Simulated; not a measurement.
**Single-point calculation of SnS₂ (part 1 of 3)**

The run: single-point calculation of SnS₂ (slab, 21 atoms in the cell). Method and program: DFT PBEsol, scalar-relativistic, plane waves, PAW, no spin polarisation.

The structure derives from an entry of the Crystallography Open Database. It belongs to a series of runs on one base structure; here: (1 1 1) slab cut from the bulk. Figures and captions count atoms from 1; the log counts them from 0 in places.

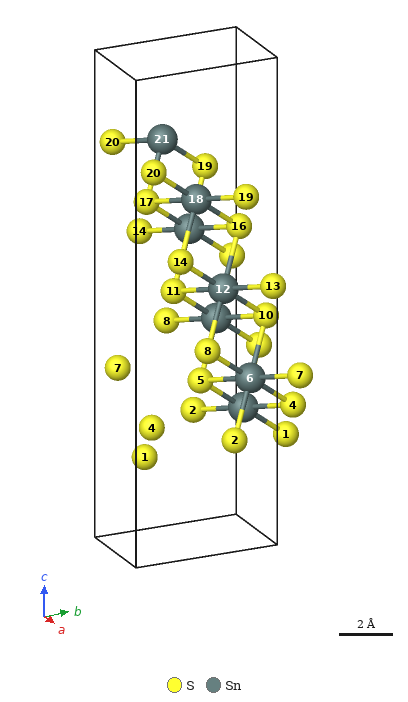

*The structure as given in the input (ball-and-stick view of the cell of the calculation, with the vacuum cut short, seen slightly off an axis; bonded neighbours outside the cell are drawn too; atoms are numbered from 1 in the order of the input).*

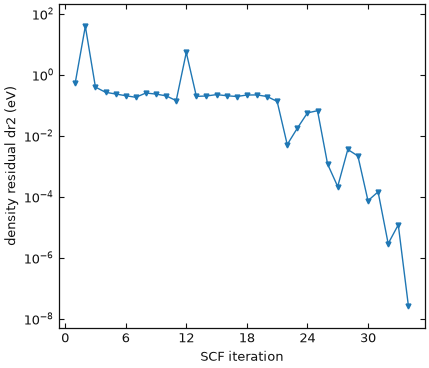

*Convergence of the self-consistent field: density residual dr2 against the SCF iteration.*

The residual falls unevenly and jumps up by a factor of two or more 6 times on the way down.

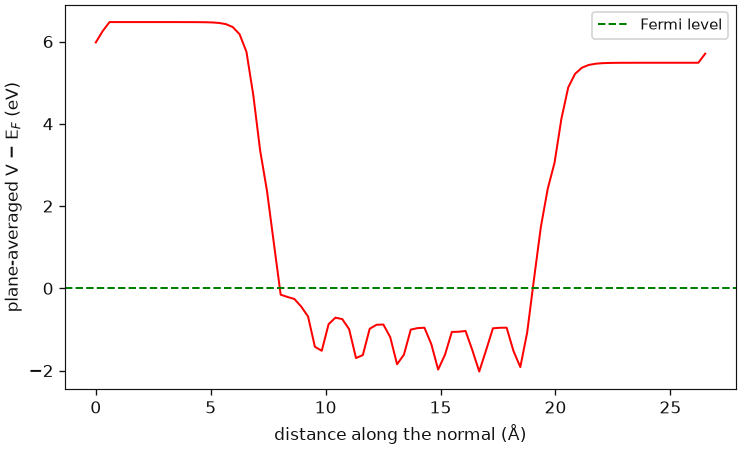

*Plane average of the electrostatic potential energy of an electron across the cell, from the Fermi level.*

The vacuum level lies 5.49 eV above the Fermi level on the upper side and 6.47 eV on the lower.

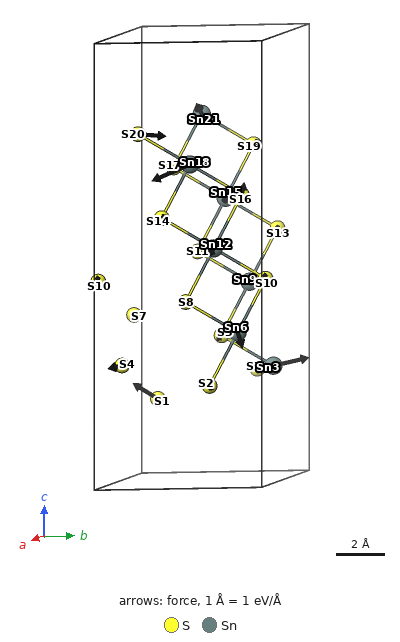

*Forces on the atoms as black arrows (ball-and-stick view of the cell of the calculation, with the vacuum cut short, seen slightly off an axis; atoms are numbered from 1 in the order of the input); the smallest are left out.*

The largest act on Sn18 (1.79 eV/Å); Sn3 (1.57 eV/Å); S1 (1.25 eV/Å); S20 (1.22 eV/Å), among others. The geometry is not a stationary point of this energy.

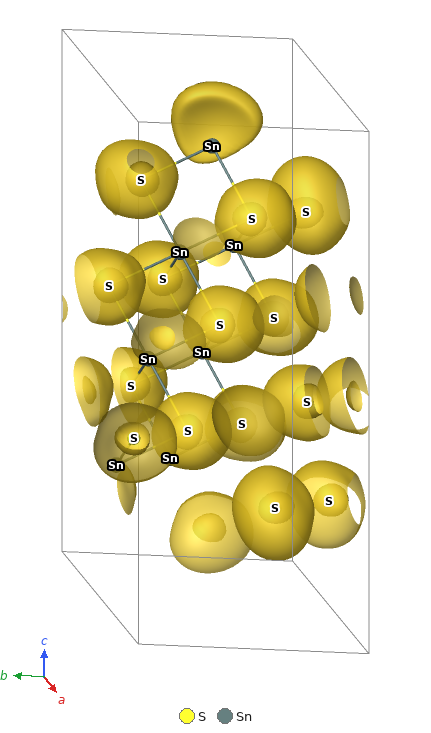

*Isosurface of the electron localisation function at 0.7 (yellow), seen at an oblique angle. Core shells and regions of very low density are left out. Sticks mark near contacts.*

Counts are for one cell; the picture repeats the cell along the surface. Profiles from the grid: Sn–S (2.57 Å): the ELF is about 0.50 at the midpoint. The fields are those of the smooth PAW valence density.

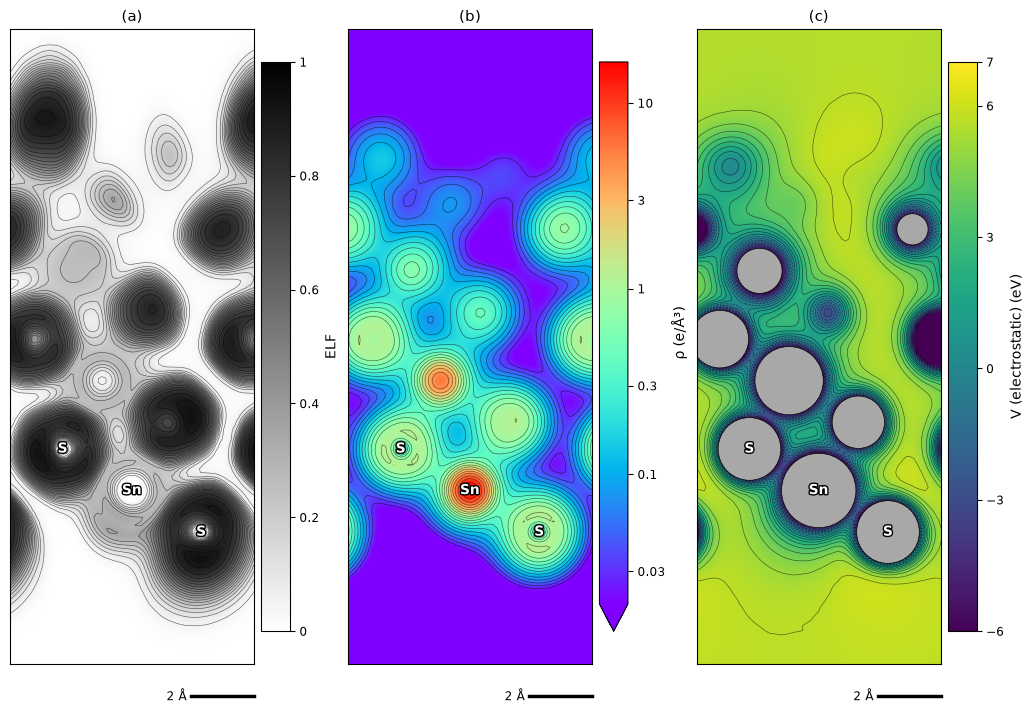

*(a) ELF; (b) valence pseudo-density; (c) electrostatic potential (local pseudopotential plus Hartree) felt by an electron on the (100) plane of the calculation cell, a cut from vacuum to vacuum. Grey discs, where drawn, cover atomic cores.*

The section cuts through S and Sn sites. Sn–S (2.57 Å): ρ is about 0.45 e/Å³ halfway; the ELF is about 0.55 at the midpoint. The density dies away to nearly zero in the vacuum.

The input that produced these results follows, with the program's output.

## Input
```yaml
crystal:
  lattice:
    - [6.3242618872, 0.0, 0.0]
    - [-3.1621309436, 6.3279951149, 0.0]
    - [0.0, 0.0, 26.8109960429]
  atoms:
    - { symbol: S, position: [0.4448316815, 0.2229966964, 0.2797359706] }
    - { symbol: S, position: [0.0135508002, 0.693768267, 0.3132161286] }
    - { symbol: Sn, position: [0.4583824817, 0.9167649634, 0.3290751249] }
    - { symbol: S, position: [0.9032141632, 0.1397616598, 0.3449341213] }
    - { symbol: S, position: [0.4719332819, 0.6105332304, 0.3784142793] }
    - { symbol: Sn, position: [0.9167649634, 0.8335299267, 0.3942732757] }
    - { symbol: S, position: [0.3615966449, 0.0565266231, 0.4101322721] }
    - { symbol: S, position: [0.9303157635, 0.5272981937, 0.4436124301] }
    - { symbol: Sn, position: [0.3751474451, 0.7502948901, 0.4594714264] }
    - { symbol: S, position: [0.8199791266, 0.9732915865, 0.4753304228] }
    - { symbol: S, position: [0.3886982452, 0.4440631571, 0.5088105808] }
    - { symbol: Sn, position: [0.8335299267, 0.6670598535, 0.5246695772] }
    - { symbol: S, position: [0.2783616083, 0.8900565499, 0.5405285736] }
    - { symbol: S, position: [0.8470807269, 0.3608281205, 0.5740087316] }
    - { symbol: Sn, position: [0.2919124084, 0.5838248169, 0.5898677279] }
    - { symbol: S, position: [0.73674409, 0.8068215133, 0.6057267243] }
    - { symbol: S, position: [0.3054632086, 0.2775930839, 0.6392068823] }
    - { symbol: Sn, position: [0.7502948901, 0.5005897802, 0.6550658787] }
    - { symbol: S, position: [0.1951265716, 0.7235864766, 0.6709248751] }
    - { symbol: S, position: [0.7638456903, 0.1943580472, 0.7044050331] }
    - { symbol: Sn, position: [0.2086773718, 0.4173547436, 0.7202640294] }
basis:
  ecutwfc: 420
kpoints:
  mp_grid: { grid: [5, 4, 1] }
hamiltonian:
  xc: pbesol
scf:
  occupations: { method: gaussian, width: 0.05 }
output:
  forces: true
  stress: true
  eigenvalues: true
  write_density: true
  write_potential: true
  elf: true
  volumetric_format: npy
efield:
  axis: 3
  dipole_correction: true
  ramp_width: 0.04
```

Launched with:
```bash
dft run input.yaml --threads 2 --pin off --max-ram 5120MiB --backend cpu --events-out ev --progress --plain --runs-dir out
```

## Log
```
Engine: dft, x86_64-unknown-linux-gnu
Pseudopotentials: kind: paw
Pseudopotential: S, paw, valence charge 6, recommended cutoff 420 eV (normal), S.paw
Pseudopotential: Sn, paw, valence charge 14, recommended cutoff 420 eV (normal), Sn.paw
Functional definition: PBEsol
  exchange = pbesol_x
  correlation = pbesol_c
Crystal: 21 atoms, lattice volume = 1072.973 Å³
Basis set: ecut = 420 eV, 20947 PW (Γ), exchange–correlation on 90×96×360 points (8 copies of the dense FFT grid, shifted against one another)
Bands: 112, of which v1, the nominal top of the filled ones, is band 91 counted from 1 (90 counted from 0)
Symmetry: 1 space group operations
Space group: P1 (ITA 1), of the structure as read, at distance tolerance 1.0e-4 Å
k-points: 11 of 20 (time reversal used)
Non-local potential: S, projectors of the file, l = 0: 2, l = 1: 2, l = 2: 2
Non-local potential: Sn, projectors of the file, l = 0: 2, l = 1: 2, l = 2: 2, l = 3: 2
PAW form: soft (Blöchl's): semilocal exchange-correlation on the pseudo side does not see the compensation charge
PAW frozen core: S, regenerated for the run's functional, and the local potential with it (the file was generated under x = pbe(κ = 0.804, μ = 0.2195149727645171), c = pbe(β = 0.06672455060314922))
PAW frozen core: Sn, regenerated for the run's functional, and the local potential with it (the file was generated under x = pbe(κ = 0.804, μ = 0.2195149727645171), c = pbe(β = 0.06672455060314922))
PAW one-centre angular grid: S, 110 points (default); XC on 64 Gauss nodes
PAW one-centre angular grid: Sn, 590 points (default); XC on 64 Gauss nodes
Initial density: superposition of atomic densities (neutral atoms: chi_scale 0, normalization atom), corrected by the library's trained network
Initial wavefunctions: pseudopotential atomic-orbital guess
Functional: x = pbesol(κ = 0.804, μ = 0.12345679012345678), c = pbesol(β = 0.046)
```

The PBEsol single point behind this (21 atoms in its input) took 5.6 min (wall time) on 2 threads of Intel Xeon at 2.5 GHz (Skylake/Cascade Lake), with a peak memory of 2.1 GiB. The host was shared, and the program was a development build.
